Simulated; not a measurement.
**NbN: geometry relaxation (part 1 of 4)**

NbN (slab, 36 atoms in the cell), computed with DFT PBE, scalar-relativistic, plane waves, PAW, no spin polarisation.

The structure derives from an entry of the Crystallography Open Database. The input holds or restrains some coordinates. It belongs to a series of runs on one base structure; here: flat (0 0 1) slab.

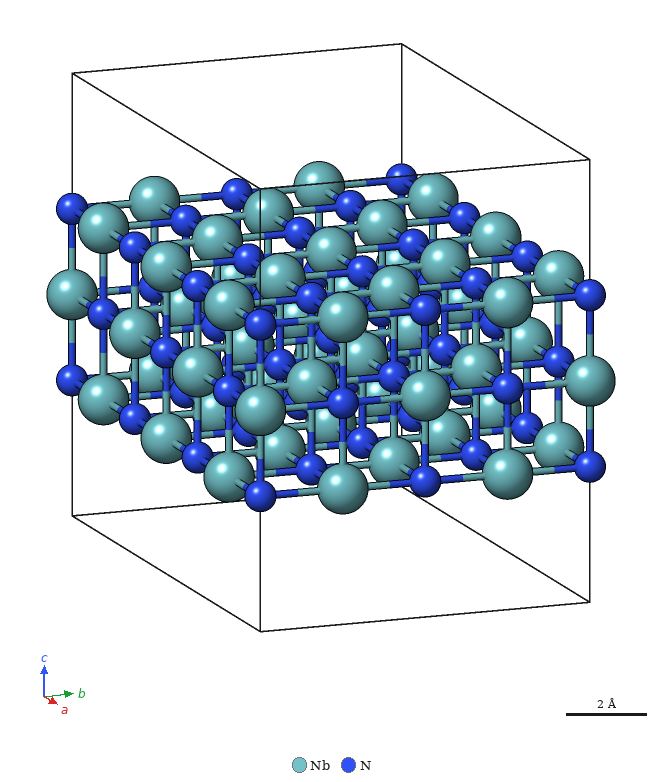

Fig. 1: The starting structure (ball-and-stick view of the 1 × 2 repeat of the cell, with the vacuum cut short, seen slightly off an axis). An atom can appear more than once, as a periodic image.

Input file
```yaml
crystal:
  lattice:
    - [13.2646291963, 0.0, 0.0]
    - [0.0, 4.4215430654, 0.0]
    - [0.0, 0.0, 18.6323145981]
  atoms:
    - { symbol: Nb, position: [0.1666666667, 0.0, 0.0805052959] }
    - { symbol: "N", position: [0.0, 0.0, 0.0805052959] }
    - { symbol: Nb, position: [0.1666666667, 0.5, 0.1991578402] }
    - { symbol: "N", position: [0.0, 0.5, 0.1991578402] }
    - { symbol: Nb, position: [0.0, 0.0, 0.1991578402] }
    - { symbol: "N", position: [0.1666666667, 0.0, 0.1991578402] }
    - { symbol: Nb, position: [0.0, 0.5, 0.0805052959] }
    - { symbol: "N", position: [0.1666666667, 0.5, 0.0805052959] }
    - { symbol: Nb, position: [0.5, 0.0, 0.0805052959] }
    - { symbol: "N", position: [0.3333333333, 0.0, 0.0805052959] }
    - { symbol: Nb, position: [0.5, 0.5, 0.1991578402] }
    - { symbol: "N", position: [0.3333333333, 0.5, 0.1991578402] }
    - { symbol: Nb, position: [0.3333333333, 0.0, 0.1991578402] }
    - { symbol: "N", position: [0.5, 0.0, 0.1991578402] }
    - { symbol: Nb, position: [0.3333333333, 0.5, 0.0805052959] }
    - { symbol: "N", position: [0.5, 0.5, 0.0805052959] }
    - { symbol: Nb, position: [0.8333333333, 0.0, 0.0805052959] }
    - { symbol: "N", position: [0.6666666667, 0.0, 0.0805052959] }
    - { symbol: Nb, position: [0.8333333333, 0.5, 0.1991578402] }
    - { symbol: "N", position: [0.6666666667, 0.5, 0.1991578402] }
    - { symbol: Nb, position: [0.6666666667, 0.0, 0.1991578402] }
    - { symbol: "N", position: [0.8333333333, 0.0, 0.1991578402] }
    - { symbol: Nb, position: [0.6666666667, 0.5, 0.0805052959] }
    - { symbol: "N", position: [0.8333333333, 0.5, 0.0805052959] }
    - { symbol: Nb, position: [0.1666666667, 0.0, 0.3178103844] }
    - { symbol: "N", position: [0.0, 0.0, 0.3178103844] }
    - { symbol: Nb, position: [0.0, 0.5, 0.3178103844] }
    - { symbol: "N", position: [0.1666666667, 0.5, 0.3178103844] }
    - { symbol: Nb, position: [0.5, 0.0, 0.3178103844] }
    - { symbol: "N", position: [0.3333333333, 0.0, 0.3178103844] }
    - { symbol: Nb, position: [0.3333333333, 0.5, 0.3178103844] }
    - { symbol: "N", position: [0.5, 0.5, 0.3178103844] }
    - { symbol: Nb, position: [0.8333333333, 0.0, 0.3178103844] }
    - { symbol: "N", position: [0.6666666667, 0.0, 0.3178103844] }
    - { symbol: Nb, position: [0.6666666667, 0.5, 0.3178103844] }
    - { symbol: "N", position: [0.8333333333, 0.5, 0.3178103844] }
basis:
  ecutwfc: 420
kpoints:
  mp_grid: { grid: [3, 8, 1] }
hamiltonian:
  xc: pbe
scf:
  occupations: { method: gaussian, width: 0.1 }
output:
  forces: true
  eigenvalues: true
  populations: true
  write_density: true
  write_potential: true
  elf: true
  volumetric_format: npy
relax:
  adjacent_minimum: "off"
  f_tol: 0.02
  max_steps: 45
  constraints: [{ sites: [0, 1, 6, 7, 8, 9, 14, 15, 16, 17, 22, 23] }]
efield:
  axis: 3
  dipole_correction: true
  ramp_width: 0.04
```

Machine: 4 threads of Intel Xeon (Granite Rapids), 16 GiB of memory available, shared host.

Run as:
```bash
dft run input.yaml --threads 4 --pin off --max-ram 11264MiB --backend cpu --events-out ev --progress --plain --runs-dir out
```

Output
```
Engine: dft, x86_64-unknown-linux-gnu
Pseudopotentials: kind: paw
Pseudopotential: Nb, paw, valence charge 13, recommended cutoff 420 eV (normal), Nb.paw
Pseudopotential: N, paw, valence charge 5, recommended cutoff 420 eV (normal), N.paw
Functional definition: PBE
  parameter kappa = 0.804
  parameter beta = 0.06672455060314922
  exchange = pbe_x(kappa = kappa, mu = beta*pi^2/3)
  correlation = pbe_c(beta = beta)
Crystal: 36 atoms, lattice volume = 1092.788 Å³
Basis set: ecut = 420 eV, 21401 PW (Γ), exchange–correlation on 180×60×250 points (8 copies of the dense FFT grid, shifted against one another)
Bands: 198, of which v1, the nominal top of the filled ones, is band 162 counted from 1 (161 counted from 0)
Symmetry: 24 space group operations
k-points: 10 of 24
Non-local potential: Nb, projectors of the file, l = 0: 3, l = 1: 2, l = 2: 2, l = 3: 1
Non-local potential: N, projectors of the file, l = 0: 2, l = 1: 2, l = 2: 1
PAW form: soft (Blöchl's): semilocal exchange-correlation on the pseudo side does not see the compensation charge
PAW one-centre angular grid: Nb, 590 points (default); XC on 64 Gauss nodes
PAW one-centre angular grid: N, 110 points (default); XC on 64 Gauss nodes
Initial density: superposition of atomic densities (neutral atoms: chi_scale 0, normalization atom), corrected by the library's trained network
Initial wavefunctions: pseudopotential atomic-orbital guess
Functional: x = pbe(κ = 0.804, μ = 0.2195149727645171), c = pbe(β = 0.06672455060314922)
SCF iter   1: F=—  HF=-88875.984092 eV  |F-HF|=—  |Δ(HF+E_count)|=         —  Δρ=3.04e-3  dr2=2.99e-1  ethr=1.77e-3  p=-0.000 e·Å  D=-4.80e-7 V/Å  ΔV_dip=0.00 eV  dr2_dipole=4.37e-7  V_vac-E_F(+/−)=3.41/3.41 eV  ⟨swp⟩=7.8  Hψ=9454  notcnv=0
efield: sawtooth ramp at fractional position 0.6792 (placed from the atoms, in the widest stretch of the axis that holds none; the zero of the levels goes with the place), width 0.0400; the density the first Hamiltonian is built on has a dipole p = -0.000 e·Å; the dipole correction subtracts the counter field D = -4.80e-7 V/Å, which shifts the + side's vacuum level by +0.00 eV against the − side's; the planar-averaged density in the ramp window peaks in size at 1.2e-4 e/Å³
preconditioner: auto → LDOS  [metal: Δε(μ)=0.008 eV  Ē_g=7.901 eV  σ=0.100 eV  W_gap=0.04  n_scr=210 (ndim 8)  ℏωp=15.1 eV  f_vac=0.556  D(μ)=28.53/eV (n_scr^D=194)  β→1.0]
SCF iter   2: F=—  HF=-88875.996035 eV  |F-HF|=—  |Δ(HF+E_count)|=   1.19e-2  Δρ=1.23e-3  dr2=1.55e-2  ethr=9.21e-5  p=-0.000 e·Å  D=-1.82e-5 V/Å  ΔV_dip=0.00 eV  dr2_dipole=8.40e-7  V_vac-E_F(+/−)=3.45/3.45 eV  ⟨swp⟩=2.1  Hψ=3384  notcnv=0  defer=23
SCF iter   3: F=—  HF=-88875.993914 eV  |F-HF|=—  |Δ(HF+E_count)|=   2.12e-3  Δρ=4.02e-4  dr2=5.12e-3  ethr=4.80e-6  p=-0.000 e·Å  D=-3.27e-6 V/Å  ΔV_dip=0.00 eV  dr2_dipole=6.82e-9  V_vac-E_F(+/−)=3.43/3.43 eV  ⟨swp⟩=2.8  Hψ=3484  notcnv=0  defer=23
SCF iter   4: F=—  HF=-88875.996095 eV  |F-HF|=—  |Δ(HF+E_count)|=   2.18e-3  Δρ=1.24e-4  dr2=2.60e-4  ethr=1.58e-6  p=-0.000 e·Å  D=-5.62e-6 V/Å  ΔV_dip=0.00 eV  dr2_dipole=4.07e-8  V_vac-E_F(+/−)=3.42/3.42 eV  ⟨swp⟩=2.6  Hψ=3016  notcnv=0  defer=23
SCF iter   5: F=—  HF=-88875.996110 eV  |F-HF|=—  |Δ(HF+E_count)|=   1.42e-5  Δρ=2.39e-5  dr2=1.09e-5  ethr=8.03e-8  p=0.000 e·Å  D=4.24e-7 V/Å  ΔV_dip=-0.00 eV  dr2_dipole=9.40e-11  V_vac-E_F(+/−)=3.42/3.42 eV  ⟨swp⟩=2.7  Hψ=3274  notcnv=0  defer=23
SCF iter   6: F=-88875.996116 eV  HF=-88875.996117 eV  |F-HF|=1.21e-6  |Δ(HF+E_count)|=   7.82e-6  Δρ=1.28e-5  dr2=2.69e-6  ethr=3.09e-9  p=-0.000 e·Å  D=-2.94e-6 V/Å  ΔV_dip=0.00 eV  dr2_dipole=2.00e-9  V_vac-E_F(+/−)=3.42/3.42 eV  ⟨swp⟩=22.6  Hψ=20989  notcnv=0
SCF 1 converged in 6 iterations: F = -88875.996116 eV  dr2 = 2.69e-6
  greatest PAW one-centre occupation: 0.998 electrons in one spin orbital (limit 2), on the Nb atom at site 20 (counted from 0), in its partial waves of l = 0
relax step   1: F+E_penalty+E_count = -88875.99611622 eV  Δ(F+E_penalty+E_count) = +0.000e0 eV  max|allowed force component| = 1.833e0 eV/Å  Δτ_max = 0.0000 Å  (6 SCF iters, dr2 threshold 1.00e-5 eV, accepted)
Initial density: handed on by an earlier stage of this run
Initial wavefunctions: those handed on with the density
iter 1 solved again at ethr=7.79e-4 eV; its pass at ethr=3.10e-3 eV (dr2=2.52e0 eV) is discarded
SCF iter   1: F=—  HF=-88877.770625 eV  |F-HF|=—  |Δ(HF+E_count)|=         —  Δρ=1.04e-2  dr2=2.60e0  ethr=7.79e-4  p=-0.000 e·Å  D=-1.47e-6 V/Å  ΔV_dip=0.00 eV  dr2_dipole=3.29e-1  V_vac-E_F(+/−)=3.44/3.44 eV  ⟨swp⟩=2.2  Hψ=7078  notcnv=0  defer=182
efield: sawtooth ramp at fractional position 0.6792 (handed on by an earlier solve), width 0.0400; the density the first Hamiltonian is built on has a dipole p = -0.000 e·Å; the dipole correction subtracts the counter field D = -1.47e-6 V/Å, which shifts the + side's vacuum level by +0.00 eV against the − side's; the planar-averaged density in the ramp window peaks in size at 7.1e-6 e/Å³
preconditioner: auto → LDOS  [metal: Δε(μ)=0.019 eV  Ē_g=8.021 eV  σ=0.100 eV  W_gap=0.11  n_scr=210 (ndim 8)  ℏωp=15.1 eV  f_vac=0.563  D(μ)=23.71/eV (n_scr^D=144)  β→1.0]
SCF iter   2: F=—  HF=-88877.615767 eV  |F-HF|=—  |Δ(HF+E_count)|=   1.55e-1  Δρ=3.49e-3  dr2=1.77e-1  ethr=7.79e-4  p=0.017 e·Å  D=2.73e-3 V/Å  ΔV_dip=-0.05 eV  dr2_dipole=2.86e-4  V_vac-E_F(+/−)=3.36/3.42 eV  ⟨swp⟩=2.3  Hψ=2812  notcnv=0  defer=182
SCF iter   3: F=—  HF=-88877.592924 eV  |F-HF|=—  |Δ(HF+E_count)|=   2.28e-2  Δρ=2.05e-3  dr2=5.58e-2  ethr=5.46e-5  p=0.055 e·Å  D=9.09e-3 V/Å  ΔV_dip=-0.17 eV  dr2_dipole=1.88e-3  V_vac-E_F(+/−)=3.26/3.43 eV  ⟨swp⟩=2.9  Hψ=3806  notcnv=0  defer=180
SCF iter   4: F=—  HF=-88877.581196 eV  |F-HF|=—  |Δ(HF+E_count)|=   1.17e-2  Δρ=2.65e-4  dr2=1.83e-3  ethr=1.72e-5  p=0.050 e·Å  D=8.26e-3 V/Å  ΔV_dip=-0.15 eV  dr2_dipole=5.34e-6  V_vac-E_F(+/−)=3.28/3.43 eV  ⟨swp⟩=2.7  Hψ=3628  notcnv=0  defer=212
SCF iter   5: F=—  HF=-88877.580939 eV  |F-HF|=—  |Δ(HF+E_count)|=   2.57e-4  Δρ=8.66e-5  dr2=7.67e-5  ethr=5.65e-7  p=0.055 e·Å  D=9.16e-3 V/Å  ΔV_dip=-0.17 eV  dr2_dipole=3.20e-6  V_vac-E_F(+/−)=3.26/3.43 eV  ⟨swp⟩=2.8  Hψ=3756  notcnv=0  defer=211
SCF iter   6: F=-88877.580967 eV  HF=-88877.580975 eV  |F-HF|=7.31e-6  |Δ(HF+E_count)|=   3.57e-5  Δρ=2.26e-5  dr2=1.24e-5  ethr=2.37e-8  p=0.058 e·Å  D=9.65e-3 V/Å  ΔV_dip=-0.18 eV  dr2_dipole=1.09e-6  V_vac-E_F(+/−)=3.26/3.44 eV  ⟨swp⟩=27.3  Hψ=24866  notcnv=0
SCF 2 converged in 6 iterations: F = -88877.580967 eV  dr2 = 1.24e-5
  greatest PAW one-centre occupation: 0.998 electrons in one spin orbital (limit 2), on the Nb atom at site 34 (counted from 0), in its partial waves of l = 0
relax step   2: F+E_penalty+E_count = -88877.58096725 eV  Δ(F+E_penalty+E_count) = -1.585e0 eV  max|allowed force component| = 3.070e-1 eV/Å  Δτ_max = 0.1631 Å  (6 SCF iters, dr2 threshold 1.00e-4 eV, accepted)
SCF iter   1: F=—  HF=-88877.638671 eV  |F-HF|=—  |Δ(HF+E_count)|=         —  Δρ=1.64e-3  dr2=5.86e-2  ethr=3.02e-4  p=0.058 e·Å  D=9.65e-3 V/Å  ΔV_dip=-0.18 eV  dr2_dipole=6.06e-3  V_vac-E_F(+/−)=3.27/3.45 eV  ⟨swp⟩=2.0  Hψ=3275  notcnv=0  defer=202
efield: sawtooth ramp at fractional position 0.6792 (handed on by an earlier solve), width 0.0400; the density the first Hamiltonian is built on has a dipole p = 0.058 e·Å; the dipole correction subtracts the counter field D = 9.65e-3 V/Å, which shifts the + side's vacuum level by -0.18 eV against the − side's; the planar-averaged density in the ramp window peaks in size at 8.7e-6 e/Å³
preconditioner: auto → LDOS  [metal: Δε(μ)=0.045 eV  Ē_g=7.975 eV  σ=0.100 eV  W_gap=0.25  n_scr=210 (ndim 8)  ℏωp=15.1 eV  f_vac=0.562  D(μ)=25.73/eV (n_scr^D=178)  β→1.0]
SCF iter   2: F=—  HF=-88877.628263 eV  |F-HF|=—  |Δ(HF+E_count)|=   1.04e-2  Δρ=1.22e-3  dr2=2.12e-2  ethr=1.81e-5  p=0.041 e·Å  D=6.87e-3 V/Å  ΔV_dip=-0.13 eV  dr2_dipole=7.79e-5  V_vac-E_F(+/−)=3.32/3.45 eV  ⟨swp⟩=3.0  Hψ=3552  notcnv=0  defer=206
SCF iter   3: F=—  HF=-88877.623627 eV  |F-HF|=—  |Δ(HF+E_count)|=   4.64e-3  Δρ=2.24e-4  dr2=9.95e-4  ethr=6.54e-6  p=0.046 e·Å  D=7.57e-3 V/Å  ΔV_dip=-0.14 eV  dr2_dipole=5.74e-5  V_vac-E_F(+/−)=3.31/3.45 eV  ⟨swp⟩=2.5  Hψ=3060  notcnv=0  defer=206
SCF iter   4: F=—  HF=-88877.626089 eV  |F-HF|=—  |Δ(HF+E_count)|=   2.46e-3  Δρ=6.16e-5  dr2=7.48e-5  ethr=3.07e-7  p=0.044 e·Å  D=7.25e-3 V/Å  ΔV_dip=-0.14 eV  dr2_dipole=4.19e-7  V_vac-E_F(+/−)=3.32/3.45 eV  ⟨swp⟩=2.9  Hψ=3779  notcnv=0  defer=206
SCF iter   5: F=—  HF=-88877.626086 eV  |F-HF|=—  |Δ(HF+E_count)|=   2.30e-6  Δρ=2.28e-5  dr2=1.53e-5  ethr=2.31e-8  p=0.044 e·Å  D=7.21e-3 V/Å  ΔV_dip=-0.13 eV  dr2_dipole=1.24e-6  V_vac-E_F(+/−)=3.32/3.45 eV  ⟨swp⟩=2.2  Hψ=2951  notcnv=0  defer=206
SCF iter   6: F=-88877.626085 eV  HF=-88877.626088 eV  |F-HF|=3.44e-6  |Δ(HF+E_count)|=   1.88e-6  Δρ=1.32e-5  dr2=3.81e-6  ethr=1.82e-9  p=0.043 e·Å  D=7.17e-3 V/Å  ΔV_dip=-0.13 eV  dr2_dipole=2.84e-7  V_vac-E_F(+/−)=3.32/3.45 eV  ⟨swp⟩=24.3  Hψ=21417  notcnv=0
SCF 3 converged in 6 iterations: F = -88877.626085 eV  dr2 = 3.81e-6
  Residual-converged pass: ⟨swp⟩=1.0  Hψ=2020  notcnv=0  max |occ|·‖R‖ = 7.1e-9 eV (tolerance 1.0e-8 eV)  dr2=3.81e-6  dr2_onsite=6.76e-8  max |Δocc| = 1.4e-10
relax step   3: F+E_penalty+E_count = -88877.62608466 eV  Δ(F+E_penalty+E_count) = -4.512e-2 eV  max|allowed force component| = 5.901e-2 eV/Å  Δτ_max = 0.0379 Å  (6 SCF iters, dr2 threshold 5.89e-6 eV, accepted)
SCF iter   1: F=—  HF=-88877.625376 eV  |F-HF|=—  |Δ(HF+E_count)|=         —  Δρ=4.06e-4  dr2=1.25e-2  ethr=4.25e-6  p=0.043 e·Å  D=7.17e-3 V/Å  ΔV_dip=-0.13 eV  dr2_dipole=3.96e-3  V_vac-E_F(+/−)=3.32/3.45 eV  ⟨swp⟩=2.0  Hψ=3262  notcnv=0
efield: sawtooth ramp at fractional position 0.6792 (handed on by an earlier solve), width 0.0400; the density the first Hamiltonian is built on has a dipole p = 0.043 e·Å; the dipole correction subtracts the counter field D = 7.17e-3 V/Å, which shifts the + side's vacuum level by -0.13 eV against the − side's; the planar-averaged density in the ramp window peaks in size at 8.9e-6 e/Å³
preconditioner: auto → LDOS  [metal: Δε(μ)=0.040 eV  Ē_g=7.979 eV  σ=0.100 eV  W_gap=0.22  n_scr=210 (ndim 8)  ℏωp=15.1 eV  f_vac=0.562  D(μ)=25.58/eV (n_scr^D=178)  β→1.0]
SCF iter   2: F=—  HF=-88877.624891 eV  |F-HF|=—  |Δ(HF+E_count)|=   4.85e-4  Δρ=1.56e-4  dr2=7.69e-4  ethr=3.85e-6  p=0.043 e·Å  D=7.07e-3 V/Å  ΔV_dip=-0.13 eV  dr2_dipole=2.41e-4  V_vac-E_F(+/−)=3.32/3.45 eV  ⟨swp⟩=1.6  Hψ=2385  notcnv=0
SCF iter   3: F=—  HF=-88877.624868 eV  |F-HF|=—  |Δ(HF+E_count)|=   2.27e-5  Δρ=1.06e-4  dr2=2.49e-4  ethr=2.37e-7  p=0.043 e·Å  D=7.17e-3 V/Å  ΔV_dip=-0.13 eV  dr2_dipole=3.17e-6  V_vac-E_F(+/−)=3.32/3.45 eV  ⟨swp⟩=3.0  Hψ=4054  notcnv=0
SCF iter   4: F=—  HF=-88877.624801 eV  |F-HF|=—  |Δ(HF+E_count)|=   6.69e-5  Δρ=1.50e-5  dr2=4.08e-6  ethr=7.70e-8  p=0.043 e·Å  D=7.07e-3 V/Å  ΔV_dip=-0.13 eV  dr2_dipole=5.40e-7  V_vac-E_F(+/−)=3.32/3.45 eV  ⟨swp⟩=2.0  Hψ=3162  notcnv=0
SCF iter   5: F=—  HF=-88877.627471 eV  |F-HF|=—  |Δ(HF+E_count)|=   2.67e-3  Δρ=1.10e-5  dr2=1.73e-6  ethr=1.26e-9  p=0.043 e·Å  D=7.05e-3 V/Å  ΔV_dip=-0.13 eV  dr2_dipole=1.69e-7  V_vac-E_F(+/−)=3.32/3.45 eV  ⟨swp⟩=3.0  Hψ=4366  notcnv=0
SCF iter   6: F=-88877.627471 eV  HF=-88877.627471 eV  |F-HF|=1.06e-7  |Δ(HF+E_count)|=   7.99e-8  Δρ=3.15e-6  dr2=7.77e-8  ethr=3.09e-11  p=0.042 e·Å  D=7.03e-3 V/Å  ΔV_dip=-0.13 eV  dr2_dipole=7.11e-9  V_vac-E_F(+/−)=3.32/3.45 eV  ⟨swp⟩=17.1  Hψ=18802  notcnv=0
SCF 4 converged in 6 iterations: F = -88877.627471 eV  dr2 = 7.77e-8
relax step   4: F+E_penalty+E_count = -88877.62747103 eV  Δ(F+E_penalty+E_count) = -1.386e-3 eV  max|allowed force component| = 1.267e-2 eV/Å  Δτ_max = 0.0052 Å  (6 SCF iters, accepted)
```

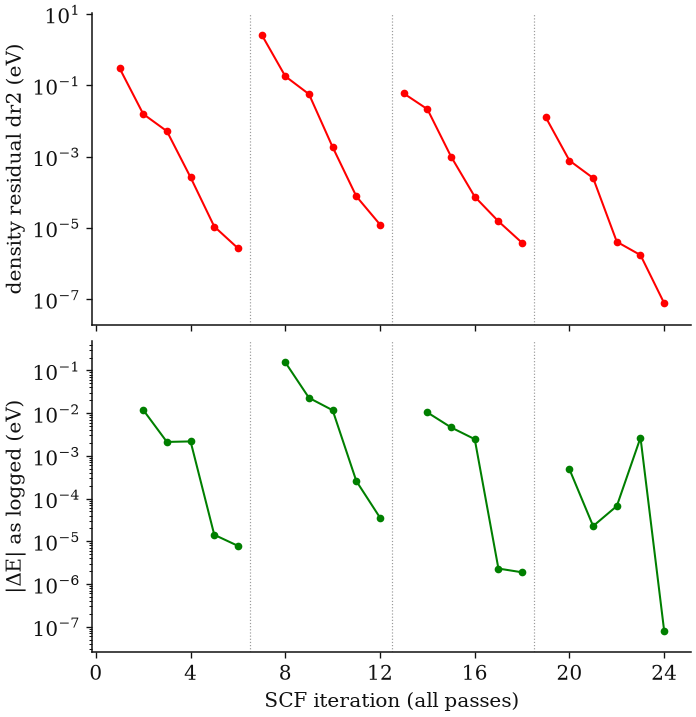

Fig. 2: Convergence of the self-consistent field: density residual dr2 and size of the energy change against the SCF iteration. The dotted lines part the SCF passes of the relaxation: geometry steps, rejected trials and re-solves on a re-selected basis. The passes take 6, 6, 6 and 6 iterations.

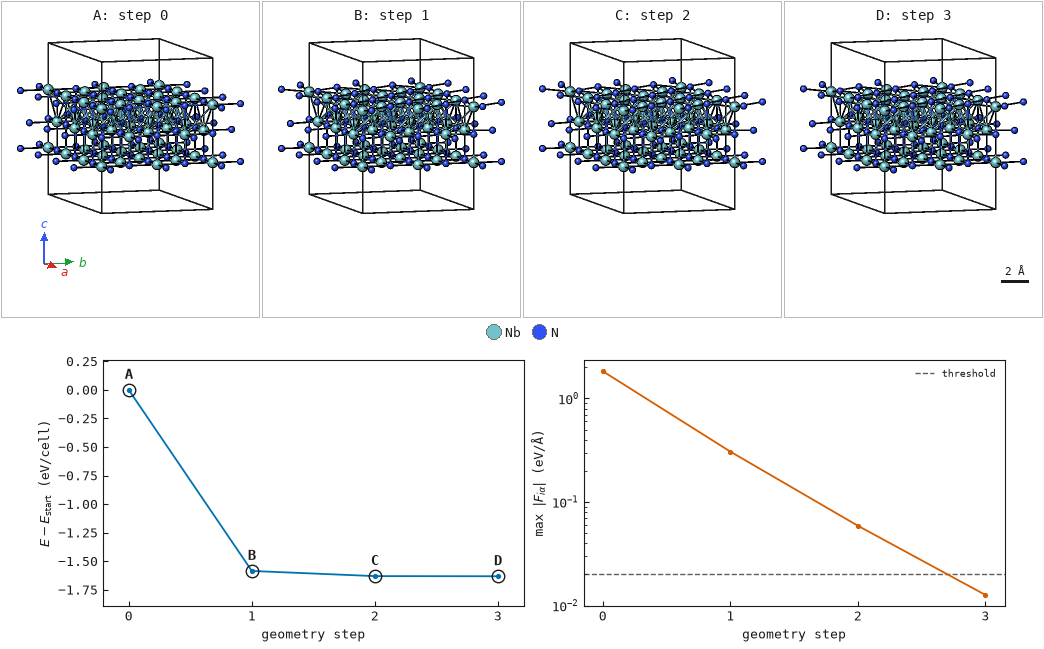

Fig. 3: Frames of the restrained relaxation (ball-and-stick view of the 1 × 2 repeat of the cell, with the vacuum cut short (origin shifted), with bonded neighbours outside it, seen slightly off an axis) above the curves, on which the letters mark them (the first geometry is step 0 here and step 1 in the log).
